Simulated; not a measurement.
Input file:

```
crystal:
  lattice:
    - [3.687637308, 0.0, 0.0]
    - [-1.843818654, 3.1935875887, 0.0]
    - [0.0, 0.0, 30.2242210848]
  atoms:
    - { symbol: Cl, position: [0.0, 0.0, 0.1488872116] }
    - { symbol: "Y", position: [0.3333333333, 0.6666666667, 0.2073531718] }
    - { symbol: "Y", position: [0.6666666667, 0.3333333333, 0.3009183399] }
    - { symbol: Cl, position: [0.0, 0.0, 0.3593843002] }
    - { symbol: Cl, position: [0.0, 0.0, 0.4771706276] }
    - { symbol: "Y", position: [-0.3333333333, -0.6666666667, 0.5356365878] }
    - { symbol: "Y", position: [-0.6666666667, -0.3333333333, 0.6292017559] }
    - { symbol: Cl, position: [0.0, 0.0, 0.6876677161] }
basis:
  ecutwfc: 420
kpoints:
  mp_grid: { grid: [9, 9, 1] }
hamiltonian:
  xc: pbe
  dispersion: d3bj
scf:
  occupations: { method: gaussian, width: 0.1 }
output:
  forces: true
  eigenvalues: true
  write_density: true
  write_potential: true
  elf: true
  volumetric_format: npy
efield:
  axis: 3
  dipole_correction: true
  ramp_width: 0.04
```

Command:

```sh
dft run input.yaml --threads 1 --pin off --max-ram 3072MiB --backend cpu --events-out ev --progress --plain --runs-dir out
```

The calculation used DFT PBE+D3(BJ), scalar-relativistic, plane waves, PAW.

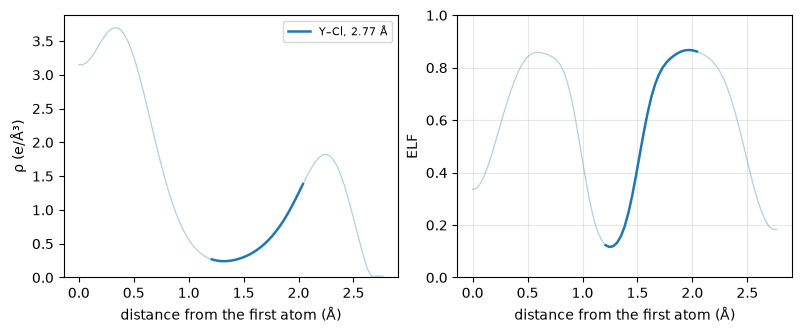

YCl (slab). Valence electron density and electron localisation function along straight lines between neighbouring atoms. Thin, pale parts lie inside the atomic spheres.

The density is the valence pseudo-density of a PAW calculation; it isn't the true density close to the nuclei.

> What can be read from the curves?

Y–Cl (2.77 Å): ρ at the midpoint is about 0.25 e/Å³; the ELF peaks at about 0.85 in the valence shell of Cl, 0.8 Å from its nucleus, and is about 0.20 at the midpoint (no shared electron pair shows on this line).

Cost: the PBE+D3(BJ) single point behind this (8 atoms in its input) took 23 s of wall time on one thread of Intel Xeon Platinum 8259CL (Skylake/Cascade Lake), with a peak memory of 0.58 GiB. The host was shared, and the program was a development build.
